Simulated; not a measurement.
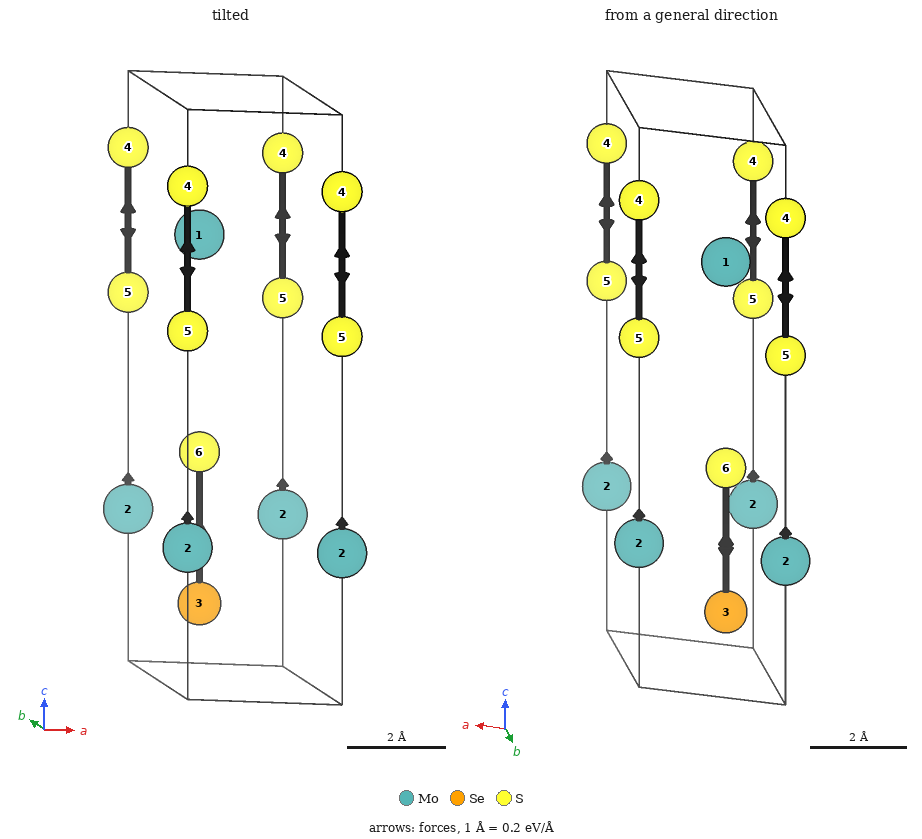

We look at a spheres-only model of the crystal slightly off an axis and from a general direction. The wireframe shows the simulation cell. The arrows are the computed forces on the atoms.

System: Mo₂SeS₃. Theory: DFT, LDA, plane waves, PAW. Numerical settings: wavefunction cutoff 420 eV, a 12×12×2 grid in reciprocal space, no spin polarisation.

**Do the forces show a relaxed structure?**

No. The atoms still feel forces of up to about 0.34 eV/Å, far above a usual threshold of 0.01 to 0.03 eV/Å.

The model was built from a structure listed in the Materials Project. Earlier steps of the study, as a rule a relaxation of our own, may have changed the cell and positions, so they can lie some per cent off the listed ones. It was run through an electronic-structure code as a DFT input.

The LDA single point behind this (6 atoms in its input) took 5.8 s of wall time on 4 threads of Arm Neoverse V1, with a peak memory of 0.46 GiB. The host was shared with other jobs. The program was a development build.
